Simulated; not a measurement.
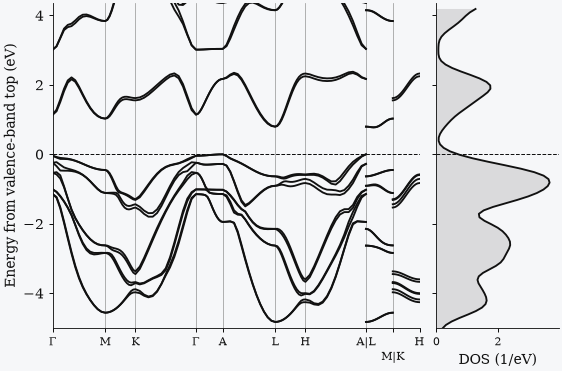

Band structure and density of states. Energies are counted from the top of the valence band. The DOS curve is built from the levels of the k mesh with Gaussians 0.55 eV wide, which also blur the band edges; ripples of that width can come from the mesh.

> What lattice type does the k path imply?

A hexagonal (primitive) lattice: the path Γ–M–K–Γ–A–L–H–A|L–M|K–H runs through the special points of its Brillouin zone.

System: SnSeS, space group P3m1, 3 atoms in the cell.

```
Sn Se S
1.0
     3.76020    0.00000    0.00000
    -1.88010    3.25643    0.00000
     0.00000    0.00000    6.36403
Sn Se S
1 1 1
Direct
  0.33333 0.66667 0.00765
  0.00000 0.00000 0.75771
  0.66667 0.33333 0.23464
```

Method: PBEsol, built-in PAW, spin-orbit coupling, no magnetisation, 8×8×4 k mesh, 420 eV cutoff, Fermi-Dirac smearing of 0.05 eV.

> Metal, semiconductor or insulator, and what is the gap?

The material is gapped. The gap along this path is 0.78 eV and indirect, from the valence-band top at A to the conduction-band bottom between L and M; the smallest direct gap is 1.19 eV, at Γ. At L the lowest conduction band lies only 0.02 eV higher. At Γ the top valence band lies only 0.04 eV lower.

> How much do the top valence band and the lowest conduction band disperse along the path?

The top valence band spans 1.3 eV and the lowest conduction band 1.6 eV.

The PAW data sets were made with another functional. LDA, GGA and most meta-GGA functionals understate gaps. The cell comes from a database of computed structures, and whether it is the stable form of this composition wasn't checked.

Cost: the PBEsol band structure with spin-orbit coupling behind this (3 atoms in its input) needed 47 s of wall time on 2 threads of AMD EPYC 7R43 (Zen 3), with a peak memory of 0.79 GiB. The command was `dft run input.yaml --threads 2 --pin off --max-ram 5632MiB --backend cpu --events-out ev --progress --plain --runs-dir out`. The host was shared, and the program was a development build.
